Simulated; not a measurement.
# GeSe: band-structure calculation

System: GeSe (Pnma, 8 atoms in the cell).
Method: DFT, PBE, plane waves, PAW, no spin polarisation.

The structure derives from a Materials Project entry. The geometry comes from this level: r2SCAN (a point of a series of strains). It belongs to a series of runs on one base structure; here: uniaxial_z strain -1.0%. Figures and captions count atoms from 1; the log counts them from 0 in places.

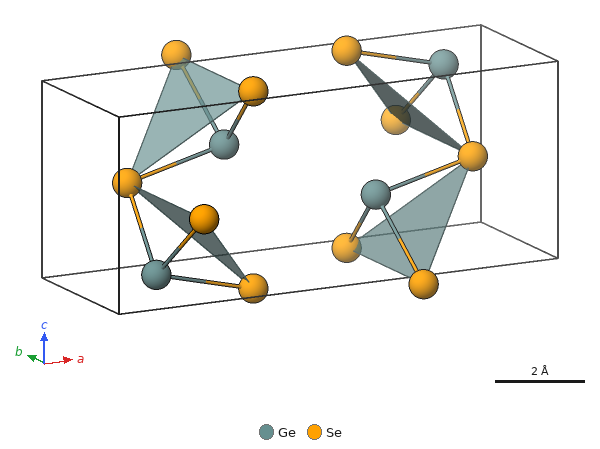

**Figure 1.** The structure as given in the input (polyhedral view of the cell of the calculation, seen at an oblique angle; polyhedra are completed across the faces of the cell). An atom can appear more than once, as a periodic image.

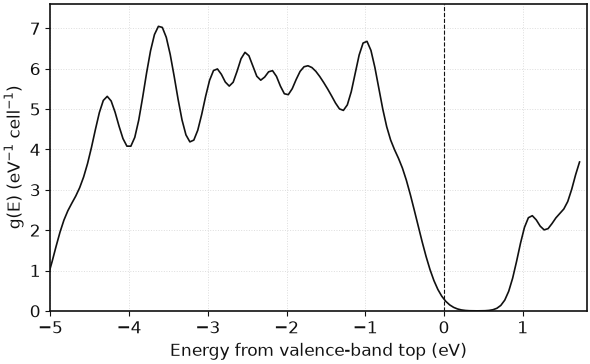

**Figure 2.** Density of states (the curve is built from the levels of the k mesh with Gaussians 0.3 eV wide, which also blur the band edges), with energies from the valence-band top. There is a gap of 0.84 eV on the k-point mesh. The curves stop near 1.3 eV above the Fermi level, where the computed bands end. Small ripples come from the finite k-point mesh.

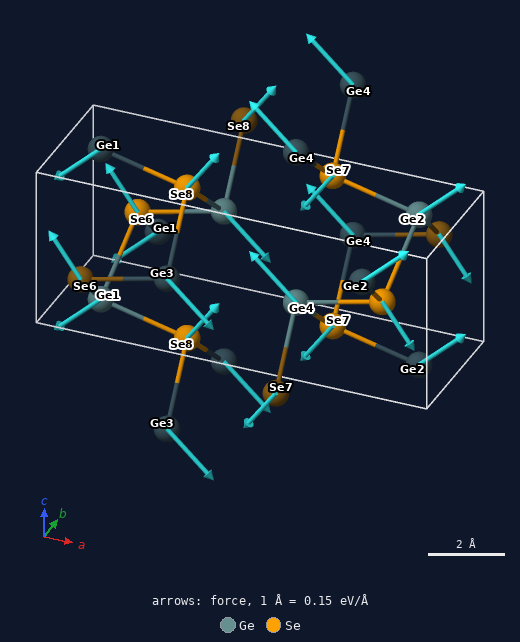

**Figure 3.** Forces on the atoms as teal arrows (ball-and-stick view of the cell of the calculation, seen at an oblique angle; neighbours outside the cell are drawn fainter; atoms are numbered from 1 in the order of the input). The largest act on all 4 Ge atoms (0.28 eV/Å); all 4 Se atoms (0.24 eV/Å). The geometry is not a stationary point of this energy.

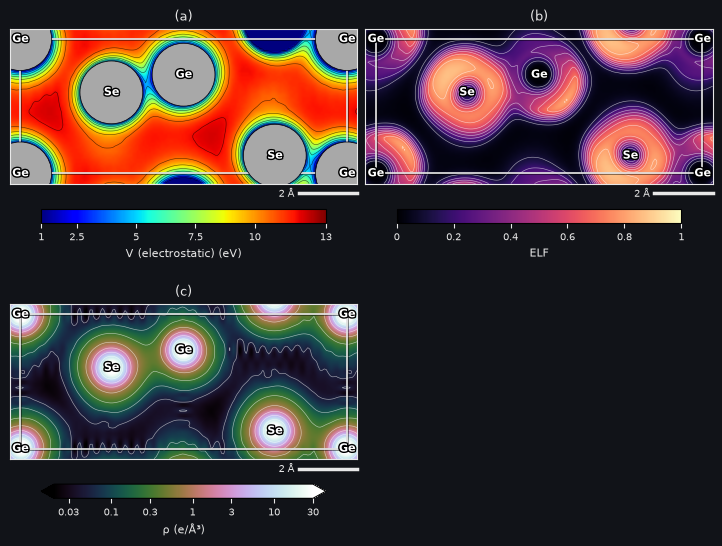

**Figure 4.** (a) electrostatic potential (local pseudopotential plus Hartree) felt by an electron; (b) electron localisation function; (c) valence charge density (pseudo) on the (010) plane of the conventional cell. Grey discs, where drawn, cover atomic cores. Ge–Se (2.56 Å): the density is about 0.45 e/Å³ at the midpoint; the ELF is about 0.70 at the midpoint. Away from the nuclei the density in this plane falls to 0.02 e/Å³ at its lowest. Outside the cores the potential energy rises away from the atoms and is highest about 2.3 Å from the nearest atoms; outside the discs it spans about 10 eV, and its zero is arbitrary. In a PAW calculation such maps are meaningful between the atoms, not at the nuclei.

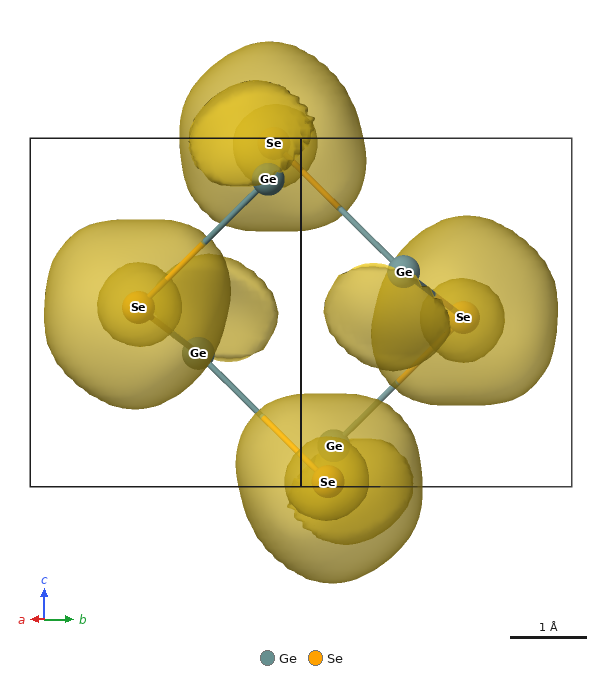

**Figure 5.** Isosurface of the ELF at 0.65 (yellow), seen along [110]. Only the valence region is drawn (cores and ρ < 0.01 e/Å³ removed). Sticks mark near contacts. The outline is the cell set on symmetry axes. Along the contacts the grid gives the following. Ge–Se (2.56 Å): the ELF is about 0.70 at the midpoint.

The input that produced these results follows, with the program's output.

### Input file
```yaml
crystal:
  lattice:
    - [11.2394027221, 0.0, 0.0]
    - [0.0, 3.7939968499, 0.0]
    - [0.0, 0.0, 4.6202492427]
  atoms:
    - { symbol: Ge, position: [0.128928573, 0.25, 0.1174048209] }
    - { symbol: Ge, position: [0.871071427, 0.75, 0.8825951791] }
    - { symbol: Ge, position: [0.371071427, 0.75, 0.6174048209] }
    - { symbol: Ge, position: [0.628928573, 0.25, 0.3825951791] }
    - { symbol: Se, position: [0.8498428892, 0.25, 0.5143699618] }
    - { symbol: Se, position: [0.1501571108, 0.75, 0.4856300382] }
    - { symbol: Se, position: [0.6501571108, 0.75, 0.0143699618] }
    - { symbol: Se, position: [0.3498428892, 0.25, 0.9856300382] }
kpoints:
  mp_grid: { grid: [2, 6, 6] }
  band_path:
    path:
      - [0.0, 0.0, 0.0]
      - [0.5, 0.0, 0.0]
      - [0.5, 0.5, 0.0]
      - [0.0, 0.5, 0.0]
      - [0.0, 0.0, 0.5]
      - [0.5, 0.0, 0.5]
      - [0.5, 0.5, 0.5]
      - [0.0, 0.5, 0.5]
    npoints: 1
hamiltonian:
  xc: pbe
scf:
  occupations: { method: fermi_dirac, width: 0.02 }
  n_extra_bands: 6
output:
  forces: true
  stress: true
  eigenvalues: true
  write_density: true
  write_potential: true
  elf: true
  volumetric_format: npy
```

Launched with:
```bash
dft run input.yaml --threads 2 --pin off --max-ram 20275MiB --backend cpu --events-out ev --progress --plain --runs-dir out
```

### Output
```
scf.n_extra_bands = 6 over 60 filled bands (N_el = 120.0): the run solves 66 bands
Engine: dft, x86_64-unknown-linux-gnu
Pseudopotentials: kind: paw
Pseudopotential: Ge, paw, valence charge 14, recommended cutoff 420 eV (normal), Ge.paw
Pseudopotential: Se, paw, valence charge 16, recommended cutoff 420 eV (normal), Se.paw
Functional definition: PBE
  parameter kappa = 0.804
  parameter beta = 0.06672455060314922
  exchange = pbe_x(kappa = kappa, mu = beta*pi^2/3)
  correlation = pbe_c(beta = beta)
Crystal: 8 atoms, lattice volume = 197.018 Å³
Basis set: ecut = 420 eV, 3855 PW (Γ), exchange–correlation on 160×54×64 points (8 copies of the dense FFT grid, shifted against one another)
Bands: 66, of which v1, the nominal top of the filled ones, is band 60 counted from 1 (59 counted from 0)
Symmetry: 8 space group operations
Space group: Pnma (ITA 62), of the structure as read, at distance tolerance 5.8e-5 Å
k-points: 32 of 72
Non-local potential: Ge, projectors of the file, l = 0: 2, l = 1: 2, l = 2: 3, l = 3: 1
Non-local potential: Se, projectors of the file, l = 0: 2, l = 1: 2, l = 2: 3, l = 3: 1
PAW form: soft (Blöchl's): semilocal exchange-correlation on the pseudo side does not see the compensation charge
PAW one-centre angular grid: Ge, 590 points (default); XC on 64 Gauss nodes
PAW one-centre angular grid: Se, 590 points (default); XC on 64 Gauss nodes
Initial density: superposition of atomic densities (neutral atoms: chi_scale 0, normalization atom), corrected by the library's trained network
Initial wavefunctions: pseudopotential atomic-orbital guess
Functional: x = pbe(κ = 0.804, μ = 0.2195149727645171), c = pbe(β = 0.06672455060314922)
SCF iter   1: F=—  HF=-39058.008159 eV  |F-HF|=—  |Δ(HF+E_count)|=         —  Δρ=1.47e-3  dr2=6.00e-3  ethr=1.77e-3  ⟨swp⟩=6.1  Hψ=7536  notcnv=0
preconditioner: auto → Resta (q_TF=auto, 2.512 Å⁻¹)  ε∞=5.2  [insulator: Δε(μ)=0.832 eV  Ē_g=8.183 eV  σ=0.020 eV  W_gap=1.00  n_scr=56 (ndim 8)  ℏωp=16.7 eV  f_vac=0.009  D(μ)=0.00/eV (n_scr^D=0)  ε∞_Penn≈5.2]
SCF iter   2: F=—  HF=-39058.006101 eV  |F-HF|=—  |Δ(HF+E_count)|=   2.06e-3  Δρ=8.22e-4  dr2=1.65e-3  ethr=5.00e-6  ⟨swp⟩=2.2  Hψ=3473  notcnv=0  defer=58
SCF iter   3: F=—  HF=-39058.006545 eV  |F-HF|=—  |Δ(HF+E_count)|=   4.44e-4  Δρ=2.40e-4  dr2=1.13e-4  ethr=1.38e-6  ⟨swp⟩=2.0  Hψ=3466  notcnv=0  defer=58
SCF iter   4: F=—  HF=-39058.006504 eV  |F-HF|=—  |Δ(HF+E_count)|=   4.18e-5  Δρ=1.03e-4  dr2=2.70e-5  ethr=9.39e-8  ⟨swp⟩=2.0  Hψ=3333  notcnv=0  defer=58
SCF iter   5: F=—  HF=-39058.006526 eV  |F-HF|=—  |Δ(HF+E_count)|=   2.23e-5  Δρ=3.09e-5  dr2=2.52e-6  ethr=2.25e-8  ⟨swp⟩=2.0  Hψ=2693  notcnv=0  defer=58
SCF iter   6: F=—  HF=-39058.006528 eV  |F-HF|=—  |Δ(HF+E_count)|=   1.92e-6  Δρ=1.02e-5  dr2=2.68e-7  ethr=2.10e-9  ⟨swp⟩=2.0  Hψ=3973  notcnv=0  defer=58
SCF iter   7: F=-39058.006528 eV  HF=-39058.006528 eV  |F-HF|=2.73e-8  |Δ(HF+E_count)|=   8.83e-8  Δρ=4.25e-6  dr2=4.16e-8  ethr=8.33e-11  ⟨swp⟩=10.3  Hψ=16937  notcnv=0
SCF 1 converged in 7 iterations: F = -39058.006528 eV  dr2 = 4.16e-8
  greatest PAW one-centre occupation: 1.000 electrons in one spin orbital (limit 2), on the Se atom at site 5 (counted from 0), in its partial waves of l = 2
NSCF: frozen V_eff on 8 k-points
SCF converged after 7 iterations
Free energy (F): -39058.006528 eV
Harris-Foulkes:  -39058.006528 eV  (|F-HF|=2.73e-8)
Internal energy: -39058.006528 eV  (E = F + TS)
E sigma→0 (E₀):  -39058.006528 eV
Fermi energy:    8.156232 eV
--- Per-component energies (eV) ---
  E_band       = -2183.701045
  E_kinetic    = 911.195837
  E_local      = -19647.276497  (includes V_loc(G=0)·N_el)
  E_nonlocal   = -725.140486
  E_hartree    = 9133.380990
  E_xc         = -717.525987
  E_vxc        = -648.012885  (∫ρ·V_xc dr)
  E_paw        = -15705.850259  (= ΣΔE_a)
  E_vpaw       = -341.236567  (= ΣTr[D̂ρ^β])
  E_aug_tail   = -0.001181  (compensation charges beyond the density's cutoff)
  E_ewald      = -12306.788945
  E_smearing   = -0.000000  (= −TS)
  E_closure    = -0.000000  (closes the sum)
  Σ components = -39058.006528   (vs F -39058.006528, Δ=0.00e0)
--- Forces (eV/Å), atoms counted from 1 ---
  atom   1  Ge    -0.20297427    -0.00000000    -0.18993616
  atom   2  Ge     0.20297427     0.00000000     0.18993616
  atom   3  Ge     0.20297427    -0.00000000    -0.18993616
  atom   4  Ge    -0.20297427     0.00000000     0.18993616
  atom   5  Se     0.13915687    -0.00000000    -0.19410981
  atom   6  Se    -0.13915687     0.00000000     0.19410981
  atom   7  Se    -0.13915687    -0.00000000    -0.19410981
  atom   8  Se     0.13915687     0.00000000     0.19410981
  max |Σ_I F_I| component: 2.78e-17 eV/Å
--- Stress (GPa, compression-positive) ---
        1.432522       0.000000      -0.000000
        0.000000       2.030866      -0.000000
       -0.000000      -0.000000       1.482012
  P = ⅓ Tr σ = 1.6485 GPa (16.485 kbar)
--- Band table (eV; the first three rows and the last of 32) ---
  k-point 0: bands = ["-39.8781", "-39.8781", "-39.8780", "-39.8779", "-39.8768", "-39.8768", "-39.8765", "-39.8765", "-39.8342", "-39.8340", "-39.8339", "-39.8337", "-39.8281", "-39.8280", "-39.8280", "-39.8279", "-39.8152", "-39.8152", "-39.8148", "-39.8147", "-16.8041", "-16.8028", "-16.7993", "-16.7990", "-16.7988", "-16.7981", "-16.7976", "-16.7971", "-16.7679", "-16.7677", "-16.7621", "-16.7618", "-16.7594", "-16.7569", "-16.7529", "-16.7504", "-16.7440", "-16.7434", "-16.7409", "-16.7404", "-6.6630", "-6.4160", "-5.3176", "-4.9337", "-0.3777", "0.0455", "1.8997", "2.2223", "2.5899", "3.8999", "3.9895", "4.3099", "4.6509", "4.9410", "5.8315", "5.9069", "6.3377", "6.7178", "6.9044", "7.7349", "8.5775", "10.0825", "10.2383", "10.3544", "10.6378", "10.6591"]
  k-point 1: bands = ["-39.8781", "-39.8781", "-39.8780", "-39.8779", "-39.8768", "-39.8768", "-39.8765", "-39.8765", "-39.8341", "-39.8340", "-39.8339", "-39.8337", "-39.8281", "-39.8280", "-39.8280", "-39.8279", "-39.8152", "-39.8152", "-39.8148", "-39.8148", "-16.8038", "-16.8025", "-16.7994", "-16.7993", "-16.7987", "-16.7984", "-16.7979", "-16.7973", "-16.7674", "-16.7670", "-16.7623", "-16.7619", "-16.7592", "-16.7571", "-16.7527", "-16.7506", "-16.7438", "-16.7433", "-16.7411", "-16.7407", "-6.5531", "-6.3112", "-5.3528", "-5.0075", "-0.6359", "-0.0353", "1.1676", "1.7081", "2.8523", "4.2717", "4.6148", "4.7790", "4.7928", "5.0587", "5.9191", "6.2815", "6.3015", "6.4404", "7.0875", "7.5308", "8.7327", "9.7626", "10.2487", "10.2509", "10.3984", "10.8924"]
  k-point 2: bands = ["-39.8781", "-39.8780", "-39.8780", "-39.8780", "-39.8767", "-39.8767", "-39.8766", "-39.8766", "-39.8341", "-39.8339", "-39.8339", "-39.8338", "-39.8281", "-39.8280", "-39.8280", "-39.8279", "-39.8151", "-39.8151", "-39.8149", "-39.8149", "-16.8027", "-16.8016", "-16.8002", "-16.7994", "-16.7992", "-16.7986", "-16.7985", "-16.7977", "-16.7659", "-16.7653", "-16.7629", "-16.7624", "-16.7588", "-16.7576", "-16.7523", "-16.7511", "-16.7433", "-16.7429", "-16.7417", "-16.7414", "-6.2509", "-6.0215", "-5.5136", "-5.2475", "-0.8806", "-0.1033", "0.1062", "0.8630", "3.3534", "4.7765", "5.1287", "5.3758", "5.4375", "5.6597", "5.8630", "6.0408", "6.1281", "7.0806", "7.2170", "7.5944", "8.9292", "9.3049", "9.3942", "9.9571", "10.4134", "10.5068"]
  k-point 31: bands = ["-39.8782", "-39.8782", "-39.8782", "-39.8782", "-39.8762", "-39.8762", "-39.8762", "-39.8762", "-39.8339", "-39.8339", "-39.8339", "-39.8339", "-39.8281", "-39.8281", "-39.8281", "-39.8281", "-39.8148", "-39.8148", "-39.8148", "-39.8148", "-16.8054", "-16.8054", "-16.8054", "-16.8054", "-16.7922", "-16.7922", "-16.7922", "-16.7922", "-16.7647", "-16.7647", "-16.7647", "-16.7647", "-16.7578", "-16.7578", "-16.7578", "-16.7578", "-16.7391", "-16.7391", "-16.7391", "-16.7391", "-5.0545", "-5.0545", "-5.0545", "-5.0545", "-0.2787", "-0.2787", "-0.2787", "-0.2787", "3.2382", "3.2382", "3.2382", "3.2382", "3.8582", "3.8582", "3.8582", "3.8582", "6.3289", "6.3289", "6.3289", "6.3289", "10.3326", "10.3326", "10.3326", "10.3326", "12.2276", "12.2276"]
```

### File rho_z.tsv
```
# z_ang	rho[e/angstrom^3]
# format = dft-planar-average/11
# lattice	11.239402722	0.000000000	0.000000000
# lattice	0.000000000	3.793996850	0.000000000
# lattice	0.000000000	0.000000000	4.620249243
# sites	8
# site	32	1.449080154	0.948499212	0.542439535
# site	32	9.790322568	2.845497637	4.077809708
# site	32	4.170621207	2.845497637	2.852564156
# site	32	7.068781515	0.948499212	1.767685086
# site	34	9.551726482	0.948499212	2.376517426
# site	34	1.687676240	2.845497637	2.243731816
# site	34	7.307377601	2.845497637	0.066392805
# site	34	3.932025121	0.948499212	4.553856438
0.000000	1.044343e0
0.144383	9.646985e-1
0.288766	8.271891e-1
0.433148	7.488917e-1
0.577531	6.608697e-1
0.721914	4.924686e-1
0.866297	3.242203e-1
1.010680	2.302685e-1
1.155062	2.037535e-1
1.299445	2.302685e-1
1.443828	3.242203e-1
1.588211	4.924686e-1
1.732593	6.608697e-1
1.876976	7.488917e-1
2.021359	8.271891e-1
2.165742	9.646985e-1
2.310125	1.044343e0
2.454507	9.646985e-1
2.598890	8.271891e-1
2.743273	7.488917e-1
2.887656	6.608697e-1
3.032039	4.924686e-1
3.176421	3.242203e-1
3.320804	2.302685e-1
3.465187	2.037535e-1
3.609570	2.302685e-1
3.753953	3.242203e-1
3.898335	4.924686e-1
4.042718	6.608697e-1
4.187101	7.488917e-1
4.331484	8.271891e-1
4.475866	9.646985e-1
```

### Results in brief

| quantity | value |
| --- | --- |
| outcome | converged |
| space group (tolerance 0.01 Å) | Pnma (62) |
| electrons treated | 120 |
| free energy | −39058.0065 eV |
| Fermi energy | 8.156 eV |
| gap on the k-point mesh | 0.84 eV |
| pressure | 1.65 GPa |
| largest force (length of the vector) | 0.278 eV/Å |
| hardware | 2 threads of AMD EPYC (Zen 3), 144 GiB of memory available, shared host |
| wall time | 12 s (CPU time 23 s) |
| peak memory | 0.89 GiB |
